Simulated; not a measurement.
Consider C.

Input

```
crystal:
  lattice:
    - [1.22804797, -2.12706182, 0.0]
    - [1.22804797, 2.12706182, 0.0]
    - [0.0, 0.0, 7.17326776]
  atoms:
    - { symbol: C, position: [0.08337946, 0.91662054, 0.7531376] }
    - { symbol: C, position: [0.58337946, 0.41662054, 0.2468624] }
    - { symbol: C, position: [0.91662054, 0.08337946, 0.2468624] }
    - { symbol: C, position: [0.41662054, 0.58337946, 0.7531376] }
basis:
  ecutwfc: 850
kpoints:
  mp_grid: { grid: [18, 18, 6] }
hamiltonian:
  xc: pbe
scf:
  occupations: { method: gaussian, width: 0.1 }
output:
  forces: true
  stress: true
  eigenvalues: true
  write_density: true
  write_potential: true
  elf: true
  volumetric_format: npy
```

Run with:

```sh
dft run input.yaml --threads 1 --pin off --max-ram 2560MiB --backend cpu --events-out ev --progress --plain --runs-dir out
```

Below, planes, directions and counts refer to the conventional cell (a = 2.46 Å, b = 4.25 Å, c = 7.17 Å, α = 90.00°, β = 90.00°, γ = 90.00°).

Space group Cmme; a structure from a database of computed crystals, not necessarily the ambient phase; computed pressure about 4 GPa in this cell.

These are results of DFT PBE, scalar-relativistic, plane waves, PAW, not measurements.

### What can the converged valence pseudo-density and electron localisation function tell about the bonding?

C–C (1.42 Å): the density is about 2 e/Å³ at the midpoint; the ELF peaks at about 0.95 between the atoms: a covalent bond.

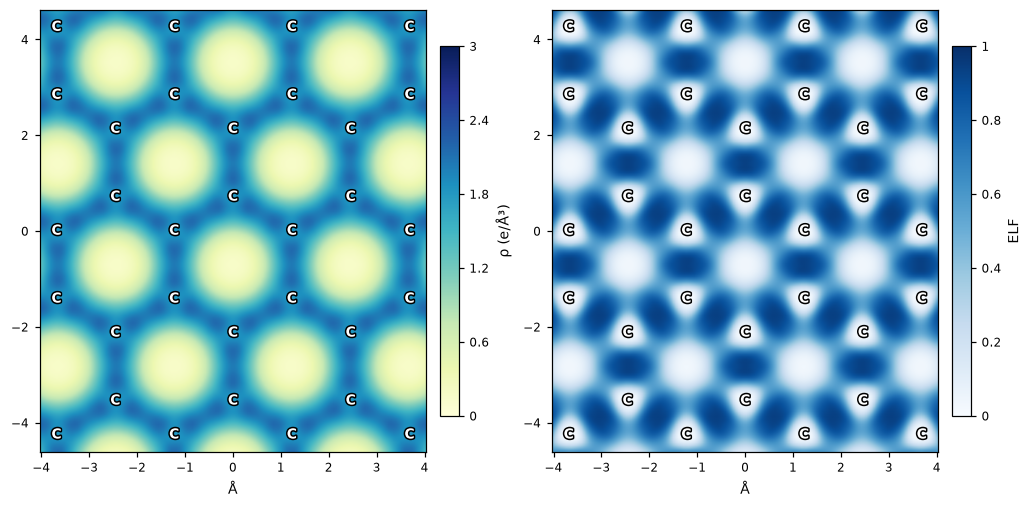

Computed valence pseudo-density and electron localisation function on the (001) plane of the conventional cell, in this order. 

The density is the valence pseudo-density of a PAW calculation; it isn't the true density close to the nuclei.

The PBE single point behind this (4 atoms in its input) took 31 s of wall time on one thread of Arm Neoverse V1, with a peak memory of 0.63 GiB. The host was shared, and the program was a development build.
